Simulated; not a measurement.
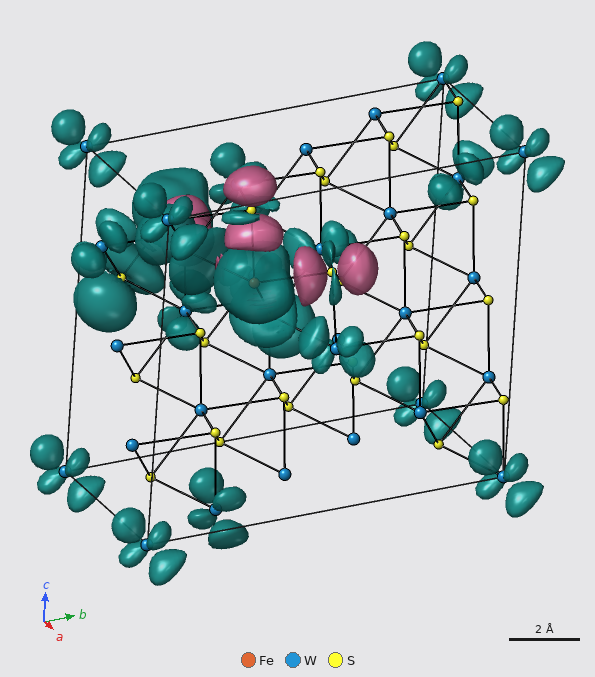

The picture shows: FeW15S32 (cell with a defect). Isosurfaces of the spin density at +0.006 (teal) and −0.006 e/Å³ (pink), seen slightly off an axis. Sticks mark near contacts.

Spin-polarised.

These are results of an electronic-structure code, DFT PBE, scalar-relativistic, plane waves, PAW, not measurements.

The density is the valence pseudo-density of a PAW calculation; it isn't the true density close to the nuclei.

```cif
data_structure
_symmetry_space_group_name_H-M 'P 1'
_symmetry_Int_Tables_number 1
_cell_length_a 10.4911
_cell_length_b 10.4911
_cell_length_c 10.4911
_cell_angle_alpha 74.847
_cell_angle_beta 74.847
_cell_angle_gamma 74.847
_cell_volume 1052.44
loop_
_atom_site_label
_atom_site_type_symbol
_atom_site_fract_x
_atom_site_fract_y
_atom_site_fract_z
_atom_site_occupancy
Fe1 Fe 0.00322 0.25322 0.75322 1
W1 W 0.24993 0.99817 0.74865 1
W2 W 0.49963 0.74963 0.74962 1
W3 W 0.99865 0.49993 0.49817 1
W4 W 0.74817 0.49993 0.74865 1
W5 W 0.24993 0.24865 0.49817 1
W6 W 0.49984 0.99945 0.49945 1
W7 W 0.99962 0.74963 0.24963 1
W8 W 0.74945 0.74984 0.49945 1
W9 W 0.24927 0.49927 0.24975 1
W10 W 0.49963 0.24962 0.24963 1
W11 W 0.99865 0.99817 0.99993 1
W12 W 0.74945 0.99945 0.24984 1
W13 W 0.24927 0.74975 0.99927 1
W14 W 0.49975 0.49927 0.99927 1
W15 W 0.74817 0.24865 0.99993 1
S1 S 0.59618 0.84618 0.34618 1
S2 S 0.84527 0.59678 0.34569 1
S3 S 0.09557 0.34557 0.34626 1
S4 S 0.59569 0.09527 0.09678 1
S5 S 0.34678 0.09527 0.34569 1
S6 S 0.84527 0.84569 0.09678 1
S7 S 0.09607 0.59611 0.09611 1
S8 S 0.59626 0.34557 0.84557 1
S9 S 0.34611 0.34607 0.09611 1
S10 S 0.84782 0.09782 0.84627 1
S11 S 0.09557 0.84626 0.84557 1
S12 S 0.59569 0.59678 0.59527 1
S13 S 0.34611 0.59611 0.84607 1
S14 S 0.84782 0.34627 0.59782 1
S15 S 0.09627 0.09782 0.59782 1
S16 S 0.34678 0.84569 0.59527 1
S17 S 0.73650 0.98650 0.48650 1
S18 S 0.98626 0.73613 0.48661 1
S19 S 0.23558 0.48558 0.48672 1
S20 S 0.73661 0.23626 0.23613 1
S21 S 0.48613 0.23626 0.48661 1
S22 S 0.98626 0.98661 0.23613 1
S23 S 0.23632 0.73612 0.23612 1
S24 S 0.73672 0.48558 0.98558 1
S25 S 0.48612 0.48632 0.23612 1
S26 S 0.98592 0.23592 0.97614 1
S27 S 0.23558 0.98672 0.98558 1
S28 S 0.73661 0.73613 0.73626 1
S29 S 0.48612 0.73612 0.98632 1
S30 S 0.98592 0.47614 0.73592 1
S31 S 0.22614 0.23592 0.73592 1
S32 S 0.48613 0.98661 0.73626 1
```

> Where is the spin, and how is it ordered?

The largest spin moments sit on Fe: +1.4 μB in one cell of 48 atoms, with smaller moments on other sites: S (up to +0.10 μB): a single local moment. The cell of the calculation (48 atoms) carries 2.0 μB of net spin moment.
